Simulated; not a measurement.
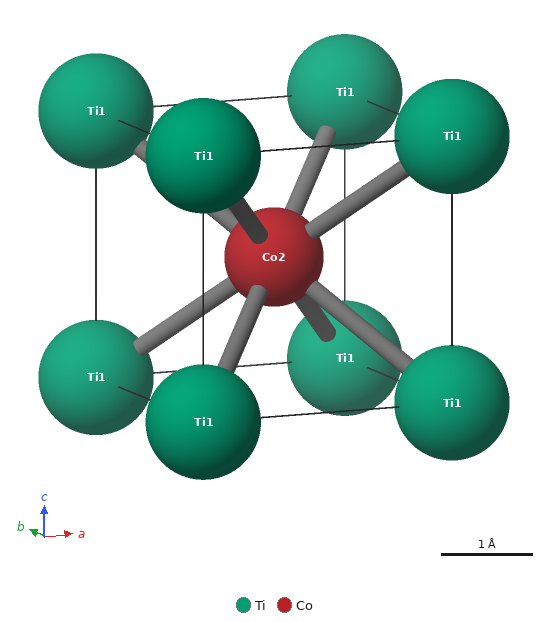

Fig. 1: The structure of run 1 (ball-and-stick view of the cell of the calculation, seen slightly off an axis; atoms are numbered from 1 in the order of the input). An atom can appear more than once, as a periodic image. Near neighbours in the periodic cell (some may lie outside the picture): Ti has 8 Co at 2.59 Å; Co has 8 Ti at 2.59 Å.

## What a change does: geometry relaxation on TiCo

System: TiCo (Pm-3m, 2 atoms in the cell).
Method of run 1: DFT PBE, scalar-relativistic, plane waves, PAW, spin-polarised.

The structure derives from a Materials Project entry. Text and figures count atoms from 1; the logs count them from 0 in places.

### Input, run 1
```yaml
crystal:
  lattice:
    - [2.98611099, 0.0, 0.0]
    - [0.0, 2.98611099, 0.0]
    - [0.0, 0.0, 2.98611099]
  atoms:
    - { symbol: Ti, position: [0.0, 0.0, 0.0] }
    - { symbol: Co, position: [0.5, 0.5, 0.5], spin: 0.6 }
basis:
  ecutwfc: 420
kpoints:
  mp_grid: { grid: [14, 14, 14] }
hamiltonian:
  xc: pbe
scf:
  occupations: { method: gaussian, width: 0.1 }
output:
  forces: true
  stress: true
  eigenvalues: true
  populations: true
magnetization:
  spin_polarized: true
relax:
  adjacent_minimum: "off"
  f_tol: 0.005
  max_steps: 80
  cell: { stress_tol: 0.05 }
```

Launched with:
```bash
dft run input.yaml --threads 2 --pin off --max-ram 5120MiB --backend cpu --events-out ev --progress --plain --runs-dir out
```

Hardware: 2 threads of Intel Xeon @ 2.50GHz (Skylake/Cascade Lake), 189 GiB of memory available, shared host.

### Output, shortened to warnings, some set-up lines, iterations and results (run 1)
```
Basis set: ecut = 420 eV, 485 PW (Γ), exchange–correlation on 40×40×40 points (8 copies of the dense FFT grid, shifted against one another)
Symmetry: 48 space group operations
k-points: 120 of 2744
Initial density: superposition of atomic densities (chi_scale 0.1, normalization cell)
[...]
SCF iter   1: F=—  HF=-7626.290820 eV  |F-HF|=—  |Δ(HF+E_count)|=         —  Δρ=6.06e-2 (↑3.54e-2 ↓6.06e-2)  dr2=1.57e0  dr2_m=6.96e-2  M=0.665 μB ∫|m|=0.721 μB  β_m=0.30  …
SCF iter   2: F=—  HF=-7625.803962 eV  |F-HF|=—  |Δ(HF+E_count)|=   4.87e-1  Δρ=2.80e-2 (↑2.76e-2 ↓2.80e-2)  dr2=7.66e-1  dr2_m=4.51e-2  M=0.662 μB ∫|m|=0.742 μB  β_m=0.38  …
SCF iter   3: F=—  HF=-7626.345353 eV  |F-HF|=—  |Δ(HF+E_count)|=   5.41e-1  Δρ=2.98e-2 (↑9.76e-3 ↓2.98e-2)  dr2=2.25e-1  dr2_m=4.62e-2  M=0.732 μB ∫|m|=0.797 μB  β_m=0.35  …
SCF iter   4: F=—  HF=-7626.401180 eV  |F-HF|=—  |Δ(HF+E_count)|=         —  Δρ=3.67e-2 (↑3.67e-2 ↓2.32e-2)  dr2=7.32e-2  dr2_m=2.08e-1  M=0.891 μB ∫|m|=1.023 μB  β_m=0.35  …
SCF iter   5: F=—  HF=-7626.563341 eV  |F-HF|=—  |Δ(HF+E_count)|=   1.62e-1  Δρ=2.73e-2 (↑1.53e-2 ↓2.73e-2)  dr2=3.04e-2  dr2_m=1.07e-1  M=0.894 μB ∫|m|=1.056 μB  β_m=0.51  …
[... 25 lines ...]
SCF iter   4: F=—  HF=-7626.626586 eV  |F-HF|=—  |Δ(HF+E_count)|=  9.09e-12  Δρ=4.25e-7 (↑3.19e-7 ↓4.25e-7)  dr2=8.02e-11  dr2_m=1.50e-12  M=0.887 μB ∫|m|=1.106 μB  β_m=0.46  …
SCF iter   5: F=—  HF=-7626.626586 eV  |F-HF|=—  |Δ(HF+E_count)|=  2.18e-11  Δρ=1.82e-7 (↑1.82e-7 ↓5.30e-8)  dr2=4.55e-12  dr2_m=2.86e-12  M=0.887 μB ∫|m|=1.106 μB  β_m=0.67  …
SCF iter   6: F=-7626.626586 eV  HF=-7626.626586 eV  |F-HF|=0.00e0  |Δ(HF+E_count)|=  1.82e-12  Δρ=3.53e-8 (↑3.53e-8 ↓2.46e-8)  dr2=8.83e-13  dr2_m=5.96e-14  M=0.887 μB …
SCF 3 converged in 6 iterations: F = -7626.626586 eV  dr2 = 8.83e-13
relax step   3: F+E_penalty+E_count = -7626.62658622 eV  Δ(F+E_penalty+E_count) = +1.632e-6 eV  max|allowed force component| = 6.278e-30 eV/Å  Δτ_max = 0.0000 Å  P = -0.006 …
basis re-selected at this cell: Δ(F+E_penalty+E_count) = +1.632e-6 eV, ΔP = -0.001 GPa vs the last step (what re-selecting the basis moved, of the pressure what is left beyond the Pulay correction that the steps carried, after the strain that the cell walked since its last selection, with what the …
SCF converged after 6 iterations
Magnetization: 0.8867 μB (14.9433 up, 14.0567 down)
Absolute magnetization: 1.1112 μB (∫|ρ↑−ρ↓|, with the PAW one-centre terms)
Spin contamination: 0.0734 ħ² per cell (⟨S²⟩ above its minimum at these occupations)
Per-site moments (μB) at R_I (Å): [(-0.032313905794569935, 1.0665577069915133), (0.9889472857700716, 1.0665577069915133)]
Free energy (F): -7626.626586 eV
Harris-Foulkes:  -7626.626586 eV  (|F-HF|=0.00e0)
Internal energy: -7626.617087 eV  (E = F + TS)
E sigma→0 (E₀):  -7626.621836 eV
Entropy (-TS):   -0.009499 eV (-4.750 meV/atom)
Fermi energy:    16.652170 eV
--- Per-component energies (eV) ---
  E_band       = -404.765055
  E_kinetic    = 729.210917
  E_local      = -3882.127464  (includes V_loc(G=0)·N_el)
  E_nonlocal   = 459.836495
  E_hartree    = 1638.600408
  E_xc         = -257.691530
  E_vxc        = -328.745440  (∫ρ·V_xc dr)
  E_paw        = -2562.738684  (= ΣΔE_a)
  E_vpaw       = -660.140524  (= ΣTr[D̂ρ^β])
  E_aug_tail   = 0.000175  (compensation charges beyond the density's cutoff)
  E_ewald      = -3751.707405
  E_smearing   = -0.009499  (= −TS)
  E_closure    = -0.000000  (closes the sum)
  Σ components = -7626.626586   (vs F -7626.626586, Δ=0.00e0)
--- Forces (eV/Å), atoms counted from 1 ---
  atom   1  Ti     0.00000000     0.00000000     0.00000000
  atom   2  Co     0.00000000     0.00000000     0.00000000
  max |Σ_I F_I| component: 1.27e-29 eV/Å
--- Stress (GPa, compression-positive) ---
       -0.005612      -0.000000      -0.000000
       -0.000000      -0.005612      -0.000000
        0.000000      -0.000000      -0.005612
  P = ⅓ Tr σ = -0.0056 GPa (-0.056 kbar)
--- Relaxed structure (2 steps of the walk, 2 accepted, 1 SCFs on fresh bases) ---
  F+E_penalty+E_count = -7626.62658622 eV   max|allowed force component| = 6.278e-30 eV/Å   (the final SCF, on the basis selected at the relaxed cell)
  cell:  # Å, volume = 26.6127 Å³
    - [2.9855872932742793, -3.209883240645393e-35, -1.6049416203226965e-35]
[...]
```

The input of run 2 differs as follows (lines with − go, lines with + come):
```diff
+  max_iter: 75
-  populations: true
+  initial_magnetization: 40
```

Predict how the results change.

The energy is the same within 0.01 meV per atom. The SCF takes 28 iterations over all geometry steps against 29. On the same kind of shared host run 2 took about 1.7 times as long.

### Output, shortened to warnings, some set-up lines, iterations and results (run 2)
```
Warning: where an SCF of this run starts from atoms to list the orders of its open shells, Ti (site 0, from 0) starts with 2.00 μB on its 3d shell, in the place of the 39.40 μB that the deck gives it: its open shells can hold no more by Hund's first rule. To start from spheres of the given moment, type scf.initial_density.shell_occupations: []
Basis set: ecut = 420 eV, 485 PW (Γ), exchange–correlation on 40×40×40 points (8 copies of the dense FFT grid, shifted against one another)
Symmetry: 48 space group operations
k-points: 120 of 2744
Initial density: superposition of atomic densities (chi_scale 0.1, normalization cell)
[...]
SCF iter   1: F=—  HF=-7625.480184 eV  |F-HF|=—  |Δ(HF+E_count)|=         —  Δρ=1.10e-1 (↑1.10e-1 ↓5.73e-2)  dr2=2.42e0  dr2_m=1.05e0  M=1.015 μB ∫|m|=1.076 μB  β_m=0.30  …
SCF iter   2: F=—  HF=-7625.104041 eV  |F-HF|=—  |Δ(HF+E_count)|=   3.76e-1  Δρ=6.40e-2 (↑6.40e-2 ↓3.80e-2)  dr2=8.57e-1  dr2_m=5.13e-1  M=1.037 μB ∫|m|=1.078 μB  β_m=0.40  …
SCF iter   3: F=—  HF=-7625.886077 eV  |F-HF|=—  |Δ(HF+E_count)|=   7.82e-1  Δρ=3.48e-2 (↑2.71e-2 ↓3.48e-2)  dr2=1.63e-1  dr2_m=1.72e-1  M=1.040 μB ∫|m|=1.078 μB  β_m=0.44  …
SCF iter   4: F=—  HF=-7626.645674 eV  |F-HF|=—  |Δ(HF+E_count)|=         —  Δρ=7.16e-2 (↑6.58e-2 ↓7.16e-2)  dr2=3.18e-2  dr2_m=1.14e0  M=0.951 μB ∫|m|=1.034 μB  β_m=1.00  …
SCF iter   5: F=—  HF=-7626.698778 eV  |F-HF|=—  |Δ(HF+E_count)|=   5.31e-2  Δρ=3.86e-2 (↑3.86e-2 ↓3.77e-2)  dr2=9.83e-1  dr2_m=6.21e-4  M=0.918 μB ∫|m|=1.058 μB  β_m=0.44  …
[... 24 lines ...]
SCF iter   4: F=—  HF=-7626.626586 eV  |F-HF|=—  |Δ(HF+E_count)|=  1.19e-10  Δρ=2.75e-7 (↑1.70e-7 ↓2.75e-7)  dr2=4.63e-12  dr2_m=1.13e-11  M=0.887 μB ∫|m|=1.106 μB  β_m=0.56  …
SCF iter   5: F=—  HF=-7626.626586 eV  |F-HF|=—  |Δ(HF+E_count)|=  1.91e-11  Δρ=1.30e-7 (↑1.30e-7 ↓4.42e-8)  dr2=1.62e-12  dr2_m=1.17e-12  M=0.887 μB ∫|m|=1.106 μB  β_m=0.63  …
SCF iter   6: F=-7626.626586 eV  HF=-7626.626586 eV  |F-HF|=1.64e-11  |Δ(HF+E_count)|=  3.64e-12  Δρ=1.62e-7 (↑8.17e-8 ↓1.62e-7)  dr2=1.77e-11  dr2_m=4.32e-13  M=0.887 μB …
SCF 3 converged in 6 iterations: F = -7626.626586 eV  dr2 = 1.77e-11
relax step   3: F+E_penalty+E_count = -7626.62658631 eV  Δ(F+E_penalty+E_count) = +1.622e-6 eV  max|allowed force component| = 1.150e-29 eV/Å  Δτ_max = 0.0000 Å  P = -0.005 …
basis re-selected at this cell: Δ(F+E_penalty+E_count) = +1.622e-6 eV, ΔP = -0.001 GPa vs the last step (what re-selecting the basis moved, of the pressure what is left beyond the Pulay correction that the steps carried, after the strain that the cell walked since its last selection, with what the …
SCF converged after 6 iterations
Magnetization: 0.8867 μB (14.9433 up, 14.0567 down)
Absolute magnetization: 1.1112 μB (∫|ρ↑−ρ↓|, with the PAW one-centre terms)
Spin contamination: 0.0734 ħ² per cell (⟨S²⟩ above its minimum at these occupations)
Per-site moments (μB) at R_I (Å): [(-0.03230971625821858, 1.0665555593311413), (0.9889364338231554, 1.0665555593311413)]
Free energy (F): -7626.626586 eV
Harris-Foulkes:  -7626.626586 eV  (|F-HF|=1.64e-11)
Internal energy: -7626.617087 eV  (E = F + TS)
E sigma→0 (E₀):  -7626.621837 eV
Entropy (-TS):   -0.009500 eV (-4.750 meV/atom)
Fermi energy:    16.652292 eV
--- Per-component energies (eV) ---
  E_band       = -404.761751
  E_kinetic    = 729.211297
  E_local      = -3882.116126  (includes V_loc(G=0)·N_el)
  E_nonlocal   = 459.836532
  E_hartree    = 1638.596402
  E_xc         = -257.691650
  E_vxc        = -328.745604  (∫ρ·V_xc dr)
  E_paw        = -2562.738755  (= ΣΔE_a)
  E_vpaw       = -660.140642  (= ΣTr[D̂ρ^β])
  E_aug_tail   = 0.000175  (compensation charges beyond the density's cutoff)
  E_ewald      = -3751.714959
  E_smearing   = -0.009500  (= −TS)
  E_closure    = -0.000000  (closes the sum)
  Σ components = -7626.626586   (vs F -7626.626586, Δ=0.00e0)
--- Forces (eV/Å), atoms counted from 1 ---
  atom   1  Ti    -0.00000000    -0.00000000     0.00000000
  atom   2  Co     0.00000000     0.00000000    -0.00000000
  max |Σ_I F_I| component: 1.91e-29 eV/Å
--- Stress (GPa, compression-positive) ---
       -0.004609       0.000000       0.000000
        0.000000      -0.004609       0.000000
        0.000000       0.000000      -0.004609
  P = ⅓ Tr σ = -0.0046 GPa (-0.046 kbar)
--- Relaxed structure (2 steps of the walk, 2 accepted, 1 SCFs on fresh bases) ---
  F+E_penalty+E_count = -7626.62658631 eV   max|allowed force component| = 1.150e-29 eV/Å   (the final SCF, on the basis selected at the relaxed cell)
  cell:  # Å, volume = 26.6126 Å³
    - [2.98558128138437, -6.269303204385532e-36, 0.0]
    - [-6.269303204385532e-36, 2.98558128138437, 0.0]
[...]
```

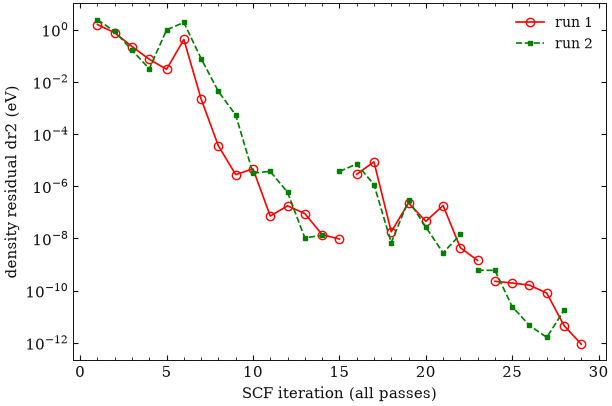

Fig. 2: Convergence of the two runs: density residual dr2 against the SCF iteration. A break in a curve parts two SCF passes. Run 1 takes 29 iterations in all, and run 2 takes 28.

### The two runs side by side

```csv
quantity,run 1,run 2
outcome,converged,converged
free energy per atom (eV),−3813.3133,−3813.3133
"energy per atom, smearing taken to zero (eV)",−3813.3109,−3813.3109
gap on the mesh (eV),0.00,0.00
net moment of the cell (μB),0.89,0.89
absolute moment of the cell (μB),1.11,1.11
pressure (GPa),−0.01,0.00
largest force (eV/Å),0.000,0.000
SCF iterations,29,28
irreducible k-points,120,120
wall time (shared host),38 s,63 s
```

For run 2: A setting was made wrong on purpose: a spin that needn't suit the system (`magnetization`). It hardly changed the energy here: the run converged to that of the sound run within 1 meV per atom. Warnings: starting moments were lost or changed.
